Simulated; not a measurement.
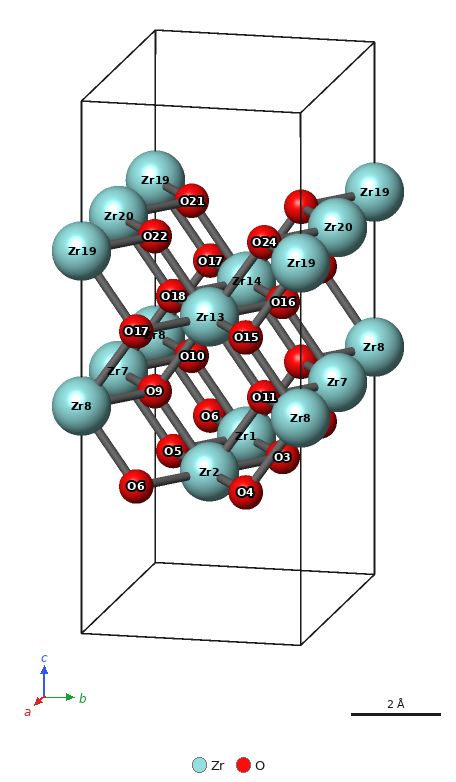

*The starting structure (ball-and-stick view of the cell of the calculation, with the vacuum cut short, seen slightly off an axis; atoms are numbered from 1 in the order of the input). An atom can appear more than once, as a periodic image.*

Near neighbours in the periodic cell (some may lie outside the picture): Zr has 6 O at 2.22 Å; O has 3 Zr at 2.22 Å; Zr has 8 O at 2.22 Å; O has 4 Zr at 2.22 Å.

Run report: ZrO$_{2}$, geometry relaxation (part 1 of 3)

System: ZrO$_{2}$ (slab, 24 atoms in the cell).
Method: DFT PBE, scalar-relativistic, plane waves, PAW, no spin polarisation.

The structure derives from an entry of the Crystallography Open Database. The input holds or restrains some coordinates. It belongs to a series of runs on one base structure; here: clean slab, lower planes held. Figures and captions count atoms from 1; the log counts them from 0 in places.

### Output
```
Engine: dft, aarch64-unknown-linux-gnu
Pseudopotentials: kind: paw
Pseudopotential: Zr, paw, valence charge 12, recommended cutoff 420 eV (normal), Zr.paw
Pseudopotential: O, paw, valence charge 6, recommended cutoff 420 eV (normal), O.paw
Functional definition: PBE
  parameter kappa = 0.804
  parameter beta = 0.06672455060314922
  exchange = pbe_x(kappa = kappa, mu = beta*pi^2/3)
  correlation = pbe_c(beta = beta)
Crystal: 24 atoms, lattice volume = 793.022 Å³
Basis set: ecut = 420 eV, 15479 PW (Γ), exchange–correlation on 100×72×288 points (8 copies of the dense FFT grid, shifted against one another)
Bands: 120, of which v1, the nominal top of the filled ones, is band 96 counted from 1 (95 counted from 0)
Symmetry: 8 space group operations
k-points: 4 of 6
Non-local potential: Zr, projectors of the file, l = 0: 3, l = 1: 2, l = 2: 2, l = 3: 2
Non-local potential: O, projectors of the file, l = 0: 2, l = 1: 2, l = 2: 1
PAW form: soft (Blöchl's): semilocal exchange-correlation on the pseudo side does not see the compensation charge
PAW one-centre angular grid: Zr, 590 points (default); XC on 64 Gauss nodes
PAW one-centre angular grid: O, 110 points (default); XC on 64 Gauss nodes
Initial density: superposition of atomic densities (neutral atoms: chi_scale 0, normalization atom), corrected by the library's trained network
Initial wavefunctions: pseudopotential atomic-orbital guess
Functional: x = pbe(κ = 0.804, μ = 0.2195149727645171), c = pbe(β = 0.06672455060314922)
SCF iter   1: F=—  HF=-42581.823542 eV  |F-HF|=—  |Δ(HF+E_count)|=         —  Δρ=4.23e-3  dr2=1.60e-1  ethr=1.77e-3  p=-0.000 e·Å  D=-1.89e-14 V/Å  ΔV_dip=0.00 eV  dr2_dipole=1.66e-9  V_vac-E_F(+/−)=2.67/2.67 eV  ⟨swp⟩=5.8  Hψ=1906  notcnv=0  defer=1
efield: sawtooth ramp at fractional position 0.9800 (placed from the atoms, in the widest stretch of the axis that holds none; the zero of the levels goes with the place), width 0.0400; the density the first Hamiltonian is built on has a dipole p = -0.000 e·Å; the dipole correction subtracts the counter field D = -1.89e-14 V/Å, which shifts the + side's vacuum level by +0.00 eV against the − side's; the planar-averaged density in the ramp window peaks in size at 1.5e-5 e/Å³
preconditioner: auto → Resta (q_TF=auto, 2.154 Å⁻¹)  ε∞=2.3  [insulator: Δε(μ)=1.791 eV  Ē_g=15.403 eV  σ=0.050 eV  W_gap=1.00  n_scr=140 (ndim 8)  ℏωp=17.5 eV  f_vac=0.603  D(μ)=0.00/eV (n_scr^D=0)  ε∞_Penn≈2.3  vacuum switching on, ρ_ref=1.7e-2 e/Å³]
SCF iter   2: F=—  HF=-42581.819202 eV  |F-HF|=—  |Δ(HF+E_count)|=   4.34e-3  Δρ=3.41e-3  dr2=7.13e-2  ethr=8.34e-5  p=-0.000 e·Å  D=-6.29e-6 V/Å  ΔV_dip=0.00 eV  dr2_dipole=3.07e-9  V_vac-E_F(+/−)=2.63/2.63 eV  ⟨swp⟩=2.0  Hψ=797  notcnv=0  defer=75
SCF iter   3: F=—  HF=-42581.807602 eV  |F-HF|=—  |Δ(HF+E_count)|=   1.16e-2  Δρ=9.48e-4  dr2=4.75e-3  ethr=3.71e-5  p=-0.000 e·Å  D=-1.98e-6 V/Å  ΔV_dip=0.00 eV  dr2_dipole=6.06e-10  V_vac-E_F(+/−)=2.68/2.68 eV  ⟨swp⟩=2.0  Hψ=633  notcnv=0  defer=75
SCF iter   4: F=—  HF=-42581.809315 eV  |F-HF|=—  |Δ(HF+E_count)|=   1.71e-3  Δρ=1.99e-4  dr2=3.67e-4  ethr=2.47e-6  p=0.000 e·Å  D=6.13e-6 V/Å  ΔV_dip=-0.00 eV  dr2_dipole=4.34e-9  V_vac-E_F(+/−)=2.73/2.73 eV  ⟨swp⟩=2.5  Hψ=793  notcnv=0  defer=75
SCF iter   5: F=—  HF=-42581.809366 eV  |F-HF|=—  |Δ(HF+E_count)|=   5.05e-5  Δρ=9.84e-5  dr2=8.43e-5  ethr=1.91e-7  p=-0.000 e·Å  D=-3.14e-6 V/Å  ΔV_dip=0.00 eV  dr2_dipole=9.20e-10  V_vac-E_F(+/−)=2.74/2.74 eV  ⟨swp⟩=2.0  Hψ=736  notcnv=0  defer=74
SCF iter   6: F=-42581.809370 eV  HF=-42581.809368 eV  |F-HF|=2.00e-6  |Δ(HF+E_count)|=   2.23e-6  Δρ=2.70e-5  dr2=4.60e-6  ethr=1.17e-8  p=-0.000 e·Å  D=-9.19e-7 V/Å  ΔV_dip=0.00 eV  dr2_dipole=7.22e-11  V_vac-E_F(+/−)=2.74/2.74 eV  ⟨swp⟩=19.8  Hψ=5295  notcnv=0
SCF 1 converged in 6 iterations: F = -42581.809370 eV  dr2 = 4.60e-6
  greatest PAW one-centre occupation: 0.995 electrons in one spin orbital (limit 2), on the Zr atom at site 19 (counted from 0), in its partial waves of l = 0
relax step   1: F+E_penalty+E_count = -42581.80936995 eV  Δ(F+E_penalty+E_count) = +0.000e0 eV  max|allowed force component| = 4.033e0 eV/Å  Δτ_max = 0.0000 Å  (6 SCF iters, dr2 threshold 2.25e-5 eV, accepted)
Initial density: handed on by an earlier stage of this run
Initial wavefunctions: those handed on with the density
iter 1 solved again at ethr=4.26e-4 eV; its pass at ethr=3.10e-3 eV (dr2=8.17e-1 eV) is discarded
SCF iter   1: F=—  HF=-42583.144059 eV  |F-HF|=—  |Δ(HF+E_count)|=         —  Δρ=7.24e-3  dr2=8.17e-1  ethr=4.26e-4  p=-0.000 e·Å  D=-9.47e-7 V/Å  ΔV_dip=0.00 eV  dr2_dipole=4.36e-2  V_vac-E_F(+/−)=2.73/2.73 eV  ⟨swp⟩=1.2  Hψ=1704  notcnv=0  defer=68
efield: sawtooth ramp at fractional position 0.9800 (handed on by an earlier solve), width 0.0400; the density the first Hamiltonian is built on has a dipole p = -0.000 e·Å; the dipole correction subtracts the counter field D = -9.47e-7 V/Å, which shifts the + side's vacuum level by +0.00 eV against the − side's; the planar-averaged density in the ramp window peaks in size at 5.2e-6 e/Å³
preconditioner: auto → Resta (q_TF=auto, 2.154 Å⁻¹)  ε∞=2.3  [insulator: Δε(μ)=1.695 eV  Ē_g=15.612 eV  σ=0.050 eV  W_gap=1.00  n_scr=140 (ndim 8)  ℏωp=17.5 eV  f_vac=0.610  D(μ)=0.00/eV (n_scr^D=0)  ε∞_Penn≈2.3  vacuum switching on, ρ_ref=1.8e-2 e/Å³]
SCF iter   2: F=—  HF=-42582.990670 eV  |F-HF|=—  |Δ(HF+E_count)|=   1.53e-1  Δρ=4.41e-3  dr2=1.44e-1  ethr=4.25e-4  p=-0.171 e·Å  D=-3.90e-2 V/Å  ΔV_dip=0.84 eV  dr2_dipole=9.33e-4  V_vac-E_F(+/−)=3.49/2.65 eV  ⟨swp⟩=4.0  Hψ=964  notcnv=0  defer=68
SCF iter   3: F=—  HF=-42582.986911 eV  |F-HF|=—  |Δ(HF+E_count)|=   3.76e-3  Δρ=2.49e-3  dr2=5.01e-2  ethr=7.50e-5  p=-0.164 e·Å  D=-3.74e-2 V/Å  ΔV_dip=0.80 eV  dr2_dipole=4.92e-3  V_vac-E_F(+/−)=3.54/2.74 eV  ⟨swp⟩=3.2  Hψ=894  notcnv=0  defer=70
SCF iter   4: F=—  HF=-42582.982912 eV  |F-HF|=—  |Δ(HF+E_count)|=   4.00e-3  Δρ=1.01e-3  dr2=7.40e-3  ethr=2.61e-5  p=-0.218 e·Å  D=-4.98e-2 V/Å  ΔV_dip=1.07 eV  dr2_dipole=1.95e-5  V_vac-E_F(+/−)=3.78/2.71 eV  ⟨swp⟩=2.5  Hψ=689  notcnv=0  defer=70
SCF iter   5: F=—  HF=-42582.982488 eV  |F-HF|=—  |Δ(HF+E_count)|=   4.24e-4  Δρ=2.94e-4  dr2=5.44e-4  ethr=3.85e-6  p=-0.230 e·Å  D=-5.24e-2 V/Å  ΔV_dip=1.12 eV  dr2_dipole=9.34e-6  V_vac-E_F(+/−)=3.85/2.73 eV  ⟨swp⟩=2.0  Hψ=691  notcnv=0  defer=70
SCF iter   6: F=—  HF=-42582.982580 eV  |F-HF|=—  |Δ(HF+E_count)|=   9.20e-5  Δρ=1.57e-4  dr2=1.56e-4  ethr=2.83e-7  p=-0.234 e·Å  D=-5.34e-2 V/Å  ΔV_dip=1.14 eV  dr2_dipole=9.68e-10  V_vac-E_F(+/−)=3.87/2.73 eV  ⟨swp⟩=2.2  Hψ=796  notcnv=0  defer=66
SCF iter   7: F=-42582.982578 eV  HF=-42582.982576 eV  |F-HF|=1.37e-6  |Δ(HF+E_count)|=   3.14e-6  Δρ=4.69e-5  dr2=1.12e-5  ethr=5.21e-8  p=-0.235 e·Å  D=-5.36e-2 V/Å  ΔV_dip=1.15 eV  dr2_dipole=2.16e-7  V_vac-E_F(+/−)=3.87/2.73 eV  ⟨swp⟩=21.8  Hψ=5269  notcnv=0
SCF 2 converged in 7 iterations: F = -42582.982578 eV  dr2 = 1.12e-5
relax step   2: F+E_penalty+E_count = -42582.98257784 eV  Δ(F+E_penalty+E_count) = -1.173e0 eV  max|allowed force component| = 1.423e0 eV/Å  Δτ_max = 0.1992 Å  (7 SCF iters, dr2 threshold 1.00e-4 eV, accepted)
SCF iter   1: F=—  HF=-42583.211882 eV  |F-HF|=—  |Δ(HF+E_count)|=         —  Δρ=2.58e-3  dr2=1.10e-1  ethr=3.90e-4  p=-0.235 e·Å  D=-5.36e-2 V/Å  ΔV_dip=1.15 eV  dr2_dipole=2.22e-2  V_vac-E_F(+/−)=3.88/2.73 eV  ⟨swp⟩=3.0  Hψ=884  notcnv=0  defer=69
efield: sawtooth ramp at fractional position 0.9800 (handed on by an earlier solve), width 0.0400; the density the first Hamiltonian is built on has a dipole p = -0.235 e·Å; the dipole correction subtracts the counter field D = -5.36e-2 V/Å, which shifts the + side's vacuum level by +1.15 eV against the − side's; the planar-averaged density in the ramp window peaks in size at 5.9e-6 e/Å³
preconditioner: auto → Resta (q_TF=auto, 2.154 Å⁻¹)  ε∞=2.2  [insulator: Δε(μ)=1.702 eV  Ē_g=15.690 eV  σ=0.050 eV  W_gap=1.00  n_scr=140 (ndim 8)  ℏωp=17.5 eV  f_vac=0.608  D(μ)=0.00/eV (n_scr^D=0)  ε∞_Penn≈2.2  vacuum switching on, ρ_ref=1.8e-2 e/Å³]
SCF iter   2: F=—  HF=-42583.183126 eV  |F-HF|=—  |Δ(HF+E_count)|=   2.88e-2  Δρ=1.68e-3  dr2=2.46e-2  ethr=5.73e-5  p=-0.131 e·Å  D=-2.99e-2 V/Å  ΔV_dip=0.64 eV  dr2_dipole=2.36e-3  V_vac-E_F(+/−)=3.39/2.75 eV  ⟨swp⟩=2.5  Hψ=749  notcnv=0  defer=72
SCF iter   3: F=—  HF=-42583.178833 eV  |F-HF|=—  |Δ(HF+E_count)|=   4.29e-3  Δρ=8.87e-4  dr2=8.16e-3  ethr=1.28e-5  p=-0.162 e·Å  D=-3.69e-2 V/Å  ΔV_dip=0.79 eV  dr2_dipole=1.14e-3  V_vac-E_F(+/−)=3.53/2.74 eV  ⟨swp⟩=2.0  Hψ=662  notcnv=0  defer=72
SCF iter   4: F=—  HF=-42583.177538 eV  |F-HF|=—  |Δ(HF+E_count)|=   1.30e-3  Δρ=3.49e-4  dr2=7.46e-4  ethr=4.25e-6  p=-0.146 e·Å  D=-3.33e-2 V/Å  ΔV_dip=0.71 eV  dr2_dipole=8.14e-6  V_vac-E_F(+/−)=3.45/2.73 eV  ⟨swp⟩=2.0  Hψ=697  notcnv=0  defer=72
SCF iter   5: F=—  HF=-42583.177522 eV  |F-HF|=—  |Δ(HF+E_count)|=   1.62e-5  Δρ=1.31e-4  dr2=7.13e-5  ethr=5.21e-8  p=-0.146 e·Å  D=-3.32e-2 V/Å  ΔV_dip=0.71 eV  dr2_dipole=2.41e-6  V_vac-E_F(+/−)=3.45/2.74 eV  ⟨swp⟩=21.0  Hψ=5564  notcnv=0
SCF iter   6: F=-42583.177548 eV  HF=-42583.177553 eV  |F-HF|=4.26e-6  |Δ(HF+E_count)|=   3.10e-5  Δρ=3.30e-5  dr2=1.20e-5  ethr=3.72e-8  p=-0.147 e·Å  D=-3.36e-2 V/Å  ΔV_dip=0.72 eV  dr2_dipole=3.88e-7  V_vac-E_F(+/−)=3.45/2.74 eV  ⟨swp⟩=15.5  Hψ=4979  notcnv=0
SCF 3 converged in 6 iterations: F = -42583.177548 eV  dr2 = 1.20e-5
relax step   3: F+E_penalty+E_count = -42583.17754844 eV  Δ(F+E_penalty+E_count) = -1.950e-1 eV  max|allowed force component| = 6.869e-1 eV/Å  Δτ_max = 0.0526 Å  (6 SCF iters, dr2 threshold 1.00e-4 eV, accepted)
SCF iter   1: F=—  HF=-42583.264009 eV  |F-HF|=—  |Δ(HF+E_count)|=         —  Δρ=3.34e-3  dr2=9.37e-2  ethr=1.18e-3  p=-0.147 e·Å  D=-3.36e-2 V/Å  ΔV_dip=0.72 eV  dr2_dipole=8.07e-3  V_vac-E_F(+/−)=3.44/2.72 eV  ⟨swp⟩=3.5  Hψ=911  notcnv=0  defer=77
efield: sawtooth ramp at fractional position 0.9800 (handed on by an earlier solve), width 0.0400; the density the first Hamiltonian is built on has a dipole p = -0.147 e·Å; the dipole correction subtracts the counter field D = -3.36e-2 V/Å, which shifts the + side's vacuum level by +0.72 eV against the − side's; the planar-averaged density in the ramp window peaks in size at 5.3e-6 e/Å³
preconditioner: auto → Resta (q_TF=auto, 2.154 Å⁻¹)  ε∞=3.2  [insulator: Δε(μ)=1.713 eV  Ē_g=10.096 eV  σ=0.050 eV  W_gap=1.00  n_scr=140 (ndim 8)  ℏωp=14.9 eV  f_vac=0.606  D(μ)=0.00/eV (n_scr^D=0)  ε∞_Penn≈3.2  vacuum switching on, ρ_ref=7.4e-3 e/Å³]
SCF iter   2: F=—  HF=-42583.239694 eV  |F-HF|=—  |Δ(HF+E_count)|=   2.43e-2  Δρ=1.86e-3  dr2=2.11e-2  ethr=4.88e-5  p=-0.102 e·Å  D=-2.33e-2 V/Å  ΔV_dip=0.50 eV  dr2_dipole=1.27e-4  V_vac-E_F(+/−)=3.23/2.73 eV  ⟨swp⟩=2.2  Hψ=772  notcnv=0  defer=76
SCF iter   3: F=—  HF=-42583.235549 eV  |F-HF|=—  |Δ(HF+E_count)|=   4.15e-3  Δρ=7.93e-4  dr2=5.73e-3  ethr=1.10e-5  p=-0.097 e·Å  D=-2.22e-2 V/Å  ΔV_dip=0.48 eV  dr2_dipole=8.20e-4  V_vac-E_F(+/−)=3.21/2.73 eV  ⟨swp⟩=2.0  Hψ=670  notcnv=0  defer=76
SCF iter   4: F=—  HF=-42583.234721 eV  |F-HF|=—  |Δ(HF+E_count)|=   8.28e-4  Δρ=3.21e-4  dr2=7.00e-4  ethr=2.99e-6  p=-0.083 e·Å  D=-1.90e-2 V/Å  ΔV_dip=0.41 eV  dr2_dipole=2.07e-6  V_vac-E_F(+/−)=3.14/2.73 eV  ⟨swp⟩=2.0  Hψ=678  notcnv=0  defer=76
SCF iter   5: F=—  HF=-42583.234677 eV  |F-HF|=—  |Δ(HF+E_count)|=   4.40e-5  Δρ=1.07e-4  dr2=7.24e-5  ethr=3.65e-7  p=-0.082 e·Å  D=-1.88e-2 V/Å  ΔV_dip=0.40 eV  dr2_dipole=5.52e-8  V_vac-E_F(+/−)=3.13/2.73 eV  ⟨swp⟩=2.2  Hψ=679  notcnv=0  defer=76
SCF iter   6: F=-42583.234690 eV  HF=-42583.234694 eV  |F-HF|=3.97e-6  |Δ(HF+E_count)|=   1.73e-5  Δρ=4.13e-5  dr2=1.41e-5  ethr=3.06e-8  p=-0.082 e·Å  D=-1.87e-2 V/Å  ΔV_dip=0.40 eV  dr2_dipole=3.34e-7  V_vac-E_F(+/−)=3.13/2.73 eV  ⟨swp⟩=21.5  Hψ=5617  notcnv=0
SCF 4 converged in 6 iterations: F = -42583.234690 eV  dr2 = 1.41e-5
relax step   4: F+E_penalty+E_count = -42583.23468991 eV  Δ(F+E_penalty+E_count) = -5.714e-2 eV  max|allowed force component| = 6.580e-2 eV/Å  Δτ_max = 0.0774 Å  (6 SCF iters, dr2 threshold 5.88e-5 eV, accepted)
SCF iter   1: F=—  HF=-42583.236475 eV  |F-HF|=—  |Δ(HF+E_count)|=         —  Δρ=3.43e-4  dr2=2.34e-3  ethr=3.83e-6  p=-0.082 e·Å  D=-1.87e-2 V/Å  ΔV_dip=0.40 eV  dr2_dipole=1.93e-4  V_vac-E_F(+/−)=3.13/2.73 eV  ⟨swp⟩=2.0  Hψ=851  notcnv=0  defer=27
efield: sawtooth ramp at fractional position 0.9800 (handed on by an earlier solve), width 0.0400; the density the first Hamiltonian is built on has a dipole p = -0.082 e·Å; the dipole correction subtracts the counter field D = -1.87e-2 V/Å, which shifts the + side's vacuum level by +0.40 eV against the − side's; the planar-averaged density in the ramp window peaks in size at 4.7e-6 e/Å³
preconditioner: auto → Resta (q_TF=auto, 2.154 Å⁻¹)  ε∞=3.2  [insulator: Δε(μ)=1.715 eV  Ē_g=10.097 eV  σ=0.050 eV  W_gap=1.00  n_scr=140 (ndim 8)  ℏωp=14.9 eV  f_vac=0.607  D(μ)=0.00/eV (n_scr^D=0)  ε∞_Penn≈3.2  vacuum switching on, ρ_ref=7.4e-3 e/Å³]
SCF iter   2: F=—  HF=-42583.235935 eV  |F-HF|=—  |Δ(HF+E_count)|=   5.40e-4  Δρ=1.66e-4  dr2=2.48e-4  ethr=1.22e-6  p=-0.089 e·Å  D=-2.02e-2 V/Å  ΔV_dip=0.43 eV  dr2_dipole=3.08e-6  V_vac-E_F(+/−)=3.16/2.73 eV  ⟨swp⟩=2.0  Hψ=709  notcnv=0  defer=29
SCF iter   3: F=—  HF=-42583.235886 eV  |F-HF|=—  |Δ(HF+E_count)|=   4.94e-5  Δρ=9.82e-5  dr2=7.92e-5  ethr=1.29e-7  p=-0.088 e·Å  D=-2.00e-2 V/Å  ΔV_dip=0.43 eV  dr2_dipole=1.84e-6  V_vac-E_F(+/−)=3.16/2.73 eV  ⟨swp⟩=2.0  Hψ=651  notcnv=0  defer=29
SCF iter   4: F=—  HF=-42583.235267 eV  |F-HF|=—  |Δ(HF+E_count)|=   6.18e-4  Δρ=3.53e-5  dr2=9.13e-6  ethr=4.13e-8  p=-0.088 e·Å  D=-2.01e-2 V/Å  ΔV_dip=0.43 eV  dr2_dipole=1.75e-7  V_vac-E_F(+/−)=3.16/2.73 eV  ⟨swp⟩=2.0  Hψ=641  notcnv=0  defer=29
SCF iter   5: F=—  HF=-42583.235267 eV  |F-HF|=—  |Δ(HF+E_count)|=   2.62e-7  Δρ=1.27e-5  dr2=9.22e-7  ethr=4.75e-9  p=-0.088 e·Å  D=-2.00e-2 V/Å  ΔV_dip=0.43 eV  dr2_dipole=5.30e-9  V_vac-E_F(+/−)=3.16/2.73 eV  ⟨swp⟩=2.8  Hψ=648  notcnv=0  defer=29
SCF iter   6: F=—  HF=-42583.235267 eV  |F-HF|=—  |Δ(HF+E_count)|=   2.17e-7  Δρ=6.65e-6  dr2=2.93e-7  ethr=4.80e-10  p=-0.088 e·Å  D=-2.00e-2 V/Å  ΔV_dip=0.43 eV  dr2_dipole=3.37e-9  V_vac-E_F(+/−)=3.16/2.73 eV  ⟨swp⟩=2.8  Hψ=677  notcnv=0  defer=29
SCF iter   7: F=-42583.235267 eV  HF=-42583.235267 eV  |F-HF|=8.11e-9  |Δ(HF+E_count)|=   1.95e-8  Δρ=1.38e-6  dr2=1.25e-8  ethr=5.21e-11  p=-0.088 e·Å  D=-2.00e-2 V/Å  ΔV_dip=0.43 eV  dr2_dipole=9.01e-11  V_vac-E_F(+/−)=3.16/2.73 eV  ⟨swp⟩=15.5  Hψ=3972  notcnv=0
SCF 5 converged in 7 iterations: F = -42583.235267 eV  dr2 = 1.25e-8
relax step   5: F+E_penalty+E_count = -42583.23526733 eV  Δ(F+E_penalty+E_count) = -5.774e-4 eV  max|allowed force component| = 1.980e-2 eV/Å  Δτ_max = 0.0061 Å  (7 SCF iters, accepted)
```

Cost: a run of the PBE relaxation behind this (24 atoms in its input) took 66 s of wall time on 4 threads of Intel Xeon Platinum 8259CL (Skylake/Cascade Lake), with a peak memory of 1.7 GiB. Command: `dft run input.yaml --threads 4 --pin off --max-ram 10240MiB --backend cpu --events-out ev --progress --plain --runs-dir out`. The host was shared, and the program was a development build.
